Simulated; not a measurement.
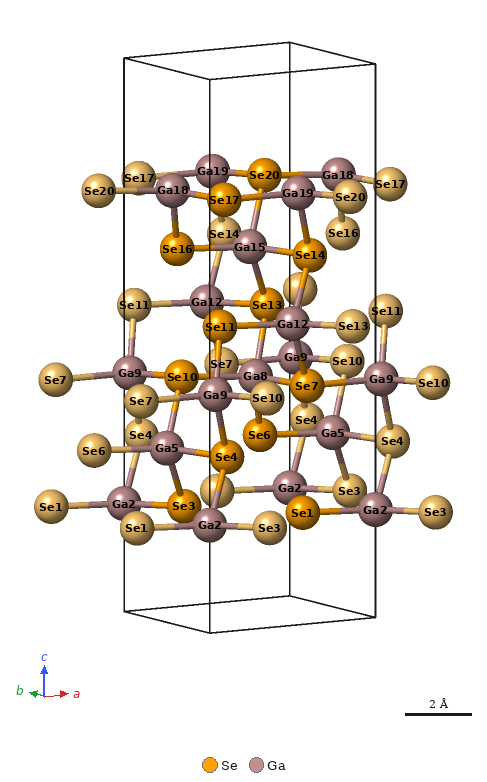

Figure 1. The structure (ball-and-stick view of the cell of the calculation, with the vacuum cut short, seen slightly off an axis; neighbours outside the cell are drawn fainter; atoms are numbered from 1 in the order of the input). An atom can appear more than once, as a periodic image.

**Ga2Se3: single-point calculation (part 1 of 2)**

System: Ga2Se3 (slab, 20 atoms in the cell).
Method: DFT PBE, scalar-relativistic, plane waves, PAW, no spin polarisation.

The structure derives from an entry of the Crystallography Open Database. It belongs to a series of runs on one base structure; here: (0 1 0) slab cut from the bulk. Figures and captions count atoms from 1; the log counts them from 0 in places.

## What the program printed
```
Engine: dft, aarch64-unknown-linux-gnu
Pseudopotentials: kind: paw
Pseudopotential: Se, paw, valence charge 16, recommended cutoff 420 eV (normal), Se.paw
Pseudopotential: Ga, paw, valence charge 13, recommended cutoff 420 eV (normal), Ga.paw
Functional definition: PBE
  parameter kappa = 0.804
  parameter beta = 0.06672455060314922
  exchange = pbe_x(kappa = kappa, mu = beta*pi^2/3)
  correlation = pbe_c(beta = beta)
Crystal: 20 atoms, lattice volume = 1096.257 Å³
Basis set: ecut = 420 eV, 21471 PW (Γ), exchange–correlation on 96×96×360 points (8 copies of the dense FFT grid, shifted against one another)
Bands: 178, of which v1, the nominal top of the filled ones, is band 148 counted from 1 (147 counted from 0)
Symmetry: 1 space group operations
Space group: P1 (ITA 1), of the structure as read, at distance tolerance 1.0e-4 Å
k-points: 10 of 16 (time reversal used)
Non-local potential: Se, projectors of the file, l = 0: 2, l = 1: 2, l = 2: 3, l = 3: 1
Non-local potential: Ga, projectors of the file, l = 0: 2, l = 1: 2, l = 2: 3, l = 3: 1
PAW form: soft (Blöchl's): semilocal exchange-correlation on the pseudo side does not see the compensation charge
PAW one-centre angular grid: Se, 590 points (default); XC on 64 Gauss nodes
PAW one-centre angular grid: Ga, 590 points (default); XC on 64 Gauss nodes
Initial density: superposition of atomic densities (neutral atoms: chi_scale 0, normalization atom), corrected by the library's trained network
Initial wavefunctions: pseudopotential atomic-orbital guess
Functional: x = pbe(κ = 0.804, μ = 0.2195149727645171), c = pbe(β = 0.06672455060314922)
SCF iter   1: F=—  HF=-95900.010445 eV  |F-HF|=—  |Δ(HF+E_count)|=         —  Δρ=3.48e-3  dr2=2.62e0  ethr=1.77e-3  p=0.263 e·Å  D=4.34e-2 V/Å  ΔV_dip=-1.09 eV  dr2_dipole=1.82e0  V_vac-E_F(+/−)=4.58/5.67 eV  ⟨swp⟩=6.0  Hψ=6502  notcnv=0  defer=85
efield: sawtooth ramp at fractional position 0.9800 (placed from the atoms, in the widest stretch of the axis that holds none; the zero of the levels goes with the place), width 0.0400; the density the first Hamiltonian is built on has a dipole p = 0.263 e·Å; the dipole correction subtracts the counter field D = 4.34e-2 V/Å, which shifts the + side's vacuum level by -1.09 eV against the − side's; the planar-averaged density in the ramp window peaks in size at 7.9e-6 e/Å³
preconditioner: auto → LDOS  [metal: Δε(μ)=0.042 eV  Ē_g=13.605 eV  σ=0.050 eV  W_gap=0.43  n_scr=200 (ndim 8)  ℏωp=14.9 eV  f_vac=0.502  D(μ)=8.11/eV (n_scr^D=30)  β→1.0]
SCF iter   2: F=—  HF=-95900.010477 eV  |F-HF|=—  |Δ(HF+E_count)|=   3.23e-5  Δρ=5.16e-3  dr2=4.46e0  ethr=8.84e-4  p=0.360 e·Å  D=5.95e-2 V/Å  ΔV_dip=-1.49 eV  dr2_dipole=2.94e0  V_vac-E_F(+/−)=4.34/5.84 eV  ⟨swp⟩=2.0  Hψ=2123  notcnv=0  defer=221
SCF iter   3: F=—  HF=-95899.951427 eV  |F-HF|=—  |Δ(HF+E_count)|=   5.91e-2  Δρ=1.45e-3  dr2=1.99e-1  ethr=8.84e-4  p=0.326 e·Å  D=5.39e-2 V/Å  ΔV_dip=-1.35 eV  dr2_dipole=1.09e-1  V_vac-E_F(+/−)=4.41/5.77 eV  ⟨swp⟩=1.0  Hψ=1559  notcnv=0  defer=221
SCF iter   4: F=—  HF=-95899.948279 eV  |F-HF|=—  |Δ(HF+E_count)|=   3.15e-3  Δρ=6.74e-4  dr2=1.82e-2  ethr=6.72e-5  p=0.324 e·Å  D=5.35e-2 V/Å  ΔV_dip=-1.34 eV  dr2_dipole=3.18e-3  V_vac-E_F(+/−)=4.41/5.76 eV  ⟨swp⟩=1.0  Hψ=1559  notcnv=0  defer=221
SCF iter   5: F=—  HF=-95899.947168 eV  |F-HF|=—  |Δ(HF+E_count)|=   1.11e-3  Δρ=5.73e-4  dr2=2.78e-2  ethr=6.14e-6  p=0.333 e·Å  D=5.50e-2 V/Å  ΔV_dip=-1.38 eV  dr2_dipole=1.52e-2  V_vac-E_F(+/−)=4.39/5.77 eV  ⟨swp⟩=1.7  Hψ=1566  notcnv=0  defer=221
SCF iter   6: F=—  HF=-95899.946401 eV  |F-HF|=—  |Δ(HF+E_count)|=   7.68e-4  Δρ=2.83e-4  dr2=4.34e-3  ethr=6.14e-6  p=0.334 e·Å  D=5.52e-2 V/Å  ΔV_dip=-1.39 eV  dr2_dipole=1.59e-3  V_vac-E_F(+/−)=4.38/5.77 eV  ⟨swp⟩=1.2  Hψ=1561  notcnv=0  defer=221
SCF iter   7: F=—  HF=-95899.946231 eV  |F-HF|=—  |Δ(HF+E_count)|=   1.70e-4  Δρ=1.72e-4  dr2=1.29e-3  ethr=1.47e-6  p=0.333 e·Å  D=5.50e-2 V/Å  ΔV_dip=-1.38 eV  dr2_dipole=7.74e-5  V_vac-E_F(+/−)=4.38/5.77 eV  ⟨swp⟩=2.0  Hψ=1853  notcnv=0  defer=221
SCF iter   8: F=—  HF=-95899.946091 eV  |F-HF|=—  |Δ(HF+E_count)|=   1.39e-4  Δρ=9.42e-5  dr2=3.84e-4  ethr=4.37e-7  p=0.333 e·Å  D=5.49e-2 V/Å  ΔV_dip=-1.38 eV  dr2_dipole=3.52e-5  V_vac-E_F(+/−)=4.39/5.77 eV  ⟨swp⟩=2.1  Hψ=2316  notcnv=0  defer=221
SCF iter   9: F=—  HF=-95899.946036 eV  |F-HF|=—  |Δ(HF+E_count)|=   5.51e-5  Δρ=4.92e-5  dr2=2.08e-4  ethr=1.30e-7  p=0.332 e·Å  D=5.49e-2 V/Å  ΔV_dip=-1.38 eV  dr2_dipole=1.06e-4  V_vac-E_F(+/−)=4.39/5.76 eV  ⟨swp⟩=2.0  Hψ=2205  notcnv=0  defer=221
SCF iter  10: F=—  HF=-95899.946021 eV  |F-HF|=—  |Δ(HF+E_count)|=   1.52e-5  Δρ=2.45e-5  dr2=2.58e-5  ethr=7.01e-8  p=0.332 e·Å  D=5.47e-2 V/Å  ΔV_dip=-1.37 eV  dr2_dipole=6.42e-6  V_vac-E_F(+/−)=4.39/5.76 eV  ⟨swp⟩=2.0  Hψ=2145  notcnv=0  defer=221
SCF iter  11: F=—  HF=-95899.945950 eV  |F-HF|=—  |Δ(HF+E_count)|=   7.11e-5  Δρ=1.43e-5  dr2=9.22e-6  ethr=8.70e-9  p=0.331 e·Å  D=5.47e-2 V/Å  ΔV_dip=-1.37 eV  dr2_dipole=2.81e-6  V_vac-E_F(+/−)=4.39/5.76 eV  ⟨swp⟩=2.0  Hψ=2493  notcnv=0  defer=221
SCF iter  12: F=—  HF=-95899.945949 eV  |F-HF|=—  |Δ(HF+E_count)|=   8.55e-7  Δρ=6.11e-6  dr2=1.16e-6  ethr=3.11e-9  p=0.331 e·Å  D=5.47e-2 V/Å  ΔV_dip=-1.37 eV  dr2_dipole=7.34e-8  V_vac-E_F(+/−)=4.39/5.76 eV  ⟨swp⟩=2.0  Hψ=2197  notcnv=0  defer=221
SCF iter  13: F=—  HF=-95899.945950 eV  |F-HF|=—  |Δ(HF+E_count)|=   6.43e-7  Δρ=3.19e-6  dr2=3.06e-7  ethr=3.92e-10  p=0.331 e·Å  D=5.47e-2 V/Å  ΔV_dip=-1.37 eV  dr2_dipole=2.08e-8  V_vac-E_F(+/−)=4.39/5.76 eV  ⟨swp⟩=2.0  Hψ=2209  notcnv=0  defer=221
SCF iter  14: F=-95899.945950 eV  HF=-95899.945950 eV  |F-HF|=3.01e-8  |Δ(HF+E_count)|=   3.08e-7  Δρ=1.70e-6  dr2=9.76e-8  ethr=3.38e-11  p=0.331 e·Å  D=5.47e-2 V/Å  ΔV_dip=-1.37 eV  dr2_dipole=1.93e-9  V_vac-E_F(+/−)=4.39/5.76 eV  ⟨swp⟩=17.5  Hψ=13557  notcnv=0
SCF 1 converged in 14 iterations: F = -95899.945950 eV  dr2 = 9.76e-8
  greatest PAW one-centre occupation: 1.000 electrons in one spin orbital (limit 2), on the Se atom at site 15 (counted from 0), in its partial waves of l = 2
```

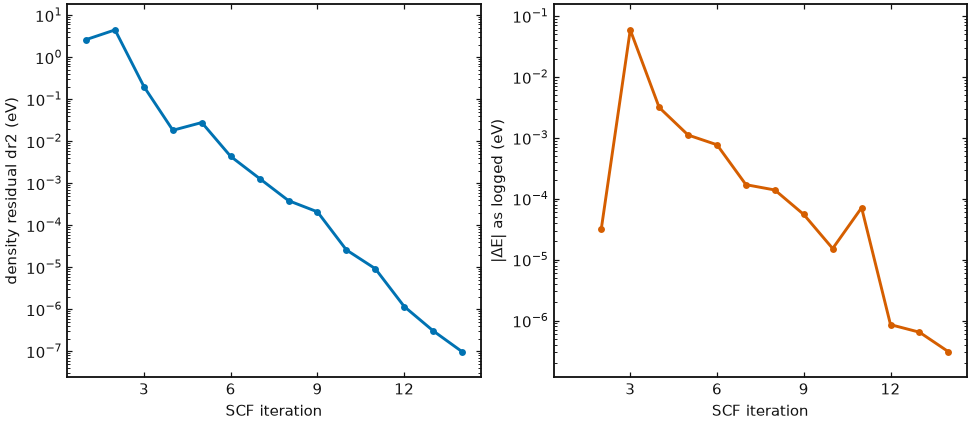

Figure 2. Convergence of the self-consistent field: density residual dr2 and size of the energy change against the SCF iteration. The residual falls almost steadily, with no more than small rises.

```
WARN: The output density's exchange-correlation potential varies sharply where the density is thin. Do not read a vacuum level from v_tot or v_xc, or from such a field of the output density. On a cell that repeats whose density bears no net charge and no dipole along the vacuum's axis use v_es (v_loc + v_h of the components); under efield.dipole_correction with no amplitude use v_es + v_field, which holds any external_charges[].barrier, or the levels of the report's work_function block, which leave it out; under a non-zero efield.amplitude the vacuum is tilted and has no level; on a cell that repeats and bears such a dipole with no correction it is tilted too, and efield.dipole_correction with no amplitude gives each side of its ramp a level where efield: is served; in a cell that repeats whose density bears a net charge (total_charge, or a fill off its count) it is curved and has none; of a slab under crystal.periodic whose density bears no net charge use v_es, which has a level on each side, short of where the two are joined; of another it falls or rises all the way out and has none; of a slab beside external_charges read slab_vacuum_level instead, which it has where they leave it neutral. The grid or the basis barely resolves most such structure, and the values can differ between equally converged runs; as a rule a tighter scf.convergence.dr2_threshold does not remove it. Where the density itself ripples (under the LDA too) a higher basis.ecutwfc lessens it. The files hold the spikes' plane waves up to the density's cutoff. Files: v_tot_of_output_density and the like, and their columns of v_z.tsv (output.write_potential); v_xc_of_output_density and the like, and their columns of v_comp_z.tsv (output.write_potential_components). Measured: with its Gaussian average of σ = 0.25 Å subtracted twice, the exchange-correlation potential is over 0.1 eV at 237 of the grid points where the equally averaged density (valence and model cores) is under 1e-3 e/Å³, and 0.292 eV at the most among them, at an averaged density of 9.7e-4 e/Å³. The input density's (outcome.potential() and, of a run that writes arrays, v_tot and v_xc) is over 0.1 eV, so measured, at 233 points of its own thin density, 0.293 eV at the most. See output.write_potential in the manual, Limitations
SCF converged after 14 iterations
Free energy (F): -95899.945950 eV
Harris-Foulkes:  -95899.945950 eV  (|F-HF|=3.01e-8)
Internal energy: -95899.930625 eV  (E = F + TS)
E sigma→0 (E₀):  -95899.938287 eV
Entropy (-TS):   -0.015325 eV (-0.766 meV/atom)
Fermi energy:    0.418358 eV
Dipole field:    D = 0.054710 V/Å  (p = 0.331447 e·Å, saw-weighted, corrected)
Work function:   Φ+ = 4.3899 eV   Φ− = 5.7639 eV
Levels:          The Fermi level and band energies are counted from a zero that moves with the ramp; work functions are not
--- Per-component energies (eV) ---
  E_band       = -7282.785452
  E_kinetic    = 2325.135952
  E_local      = -259416.672025  (includes V_loc(G=0)·N_el)
  E_nonlocal   = -3743.668242
  E_hartree    = 127926.237038
  E_xc         = -1788.595029
  E_vxc        = -1621.587904  (∫ρ·V_xc dr)
  E_paw        = -38853.617708  (= ΣΔE_a)
  E_vpaw       = -676.130042  (= ΣTr[D̂ρ^β])
  E_aug_tail   = -0.007974  (compensation charges beyond the density's cutoff)
  E_efield     = 0.009067  (sawtooth field / dipole correction)
  E_vefield    = -2.371110  (∫n·V_field dr)
  E_ewald      = 77651.248296
  E_smearing   = -0.015325  (= −TS)
  E_closure    = 0.000000  (closes the sum)
  Σ components = -95899.945950   (vs F -95899.945950, Δ=0.00e0)
--- Forces (eV/Å), atoms counted from 1 ---
  atom   1  Se     0.89364697    -0.17767300    -0.22653777
  atom   2  Ga    -1.40733500    -0.59797508     0.95581838
  atom   3  Se    -0.20203143     0.24889300    -0.15714246
  atom   4  Se     0.39579448     0.32465020    -0.02764821
  atom   5  Ga     0.47951538     0.21940436    -0.57517838
  atom   6  Se    -0.11479869     0.00148397     0.02031820
  atom   7  Se    -0.04707245    -0.09380451    -0.02202664
  atom   8  Ga    -0.16657064     0.05594138    -0.26724136
  atom   9  Ga     0.00062743    -0.15630895    -0.19277005
  atom  10  Se     0.08755469     0.10471724     0.40786639
  atom  11  Se    -0.00396882     0.00591789     0.10699802
  atom  12  Ga    -0.04378089     0.04531145    -0.18689479
  atom  13  Se     0.01330714    -0.01977142     0.24770117
  atom  14  Se     0.34554734     0.09536221    -0.01407055
  atom  15  Ga     0.13884413    -0.18626638    -0.38930003
  atom  16  Se     0.03812485     0.47938321     0.28356631
  atom  17  Se     0.34313116     0.49466783     0.65644845
  atom  18  Ga    -0.19339797    -1.16176737    -0.88228207
  atom  19  Ga    -0.69265506     0.48544323    -0.21078321
  atom  20  Se     0.13548338    -0.16760488     0.47314740
  max |Σ_I F_I| component: 3.40e-5 eV/Å
--- Stress (GPa, compression-positive) ---
       -0.421069       0.144981       0.125722
        0.144981      -0.725706       0.077561
        0.125722       0.077561      -0.151389
  P = ⅓ Tr σ = -0.4327 GPa (-4.327 kbar)
--- Band table (eV; the first three rows and the last of 10) ---
  k-point 0: bands = ["-47.7694", "-47.7673", "-47.6842", "-47.6623", "-47.6404", "-47.5191", "-47.5184", "-47.4452", "-47.4448", "-47.4374", "-47.4252", "-47.4016", "-47.3755", "-47.3639", "-47.3441", "-47.2935", "-47.2921", "-47.2528", "-47.2481", "-47.2293", "-47.2260", "-47.2067", "-47.1267", "-47.1083", "-47.1057", "-47.1003", "-47.0701", "-47.0696", "-47.0690", "-47.0424", "-47.0405", "-46.9921", "-46.9836", "-46.9703", "-46.9642", "-46.9608", "-46.9491", "-46.9348", "-46.9276", "-46.9005",
      "-46.6330", "-46.6304", "-46.5342", "-46.5311", "-46.5106", "-46.4706", "-46.4455", "-46.4308", "-46.3952", "-46.3749", "-46.2682", "-46.2629", "-46.1592", "-46.1388", "-46.1218", "-46.0976", "-46.0791", "-46.0408", "-45.9546", "-45.9419", "-15.1624", "-15.1106", "-15.0820", "-15.0282", "-15.0239", "-15.0096", "-14.9599", "-14.9488", "-14.9338", "-14.9234", "-14.8032", "-14.8029", "-14.7751", "-14.7613", "-14.7289", "-14.7265", "-14.6801", "-14.6721", "-14.6607", "-14.6515",
      "-14.6456", "-14.6344", "-14.6179", "-14.6047", "-14.5751", "-14.5586", "-14.5191", "-14.5102", "-14.4975", "-14.4881", "-14.3078", "-14.2796", "-14.2665", "-14.2509", "-14.2324", "-14.1988", "-14.1649", "-14.1480", "-14.1368", "-14.1156", "-13.5441", "-13.1360", "-12.6430", "-12.3776", "-12.2517", "-12.1670", "-11.9859", "-11.8594", "-11.7733", "-11.4857", "-11.1356", "-10.7410", "-6.7353", "-6.3823", "-6.3082", "-6.2938", "-5.8701", "-5.0930", "-4.8370", "-4.3568",
      "-3.7719", "-3.6745", "-3.3982", "-3.2083", "-3.1314", "-2.9343", "-2.7501", "-2.5825", "-2.5386", "-2.3608", "-2.1795", "-2.0666", "-1.9565", "-1.7736", "-1.7682", "-1.6548", "-1.4858", "-1.2882", "-1.2214", "-0.9510", "-0.8114", "-0.7234", "-0.5450", "-0.2456", "-0.1247", "-0.0300", "0.1273", "0.2920", "0.5823", "0.6900", "1.2765", "1.8727", "2.3763", "2.4622", "2.6478", "2.8534", "3.2050", "3.4663", "4.0791", "4.2451",
      "4.5137", "4.5482", "4.6813", "4.7121", "4.9813", "5.0278", "5.1217", "5.2162", "5.2623", "5.4414", "5.4704", "5.5721", "5.6390", "5.7885", "5.9255", "6.0058", "6.0994", "6.2039"]
```

The PBE single point behind this (20 atoms in its input) took 3.1 min of wall time on 2 threads of Arm Neoverse V2, with a peak memory of 2.8 GiB. Command: `dft run input.yaml --threads 2 --pin off --max-ram 5120MiB --backend cpu --events-out ev --progress --plain --runs-dir out`. The host was shared, so the time is rough. The program was a development build.
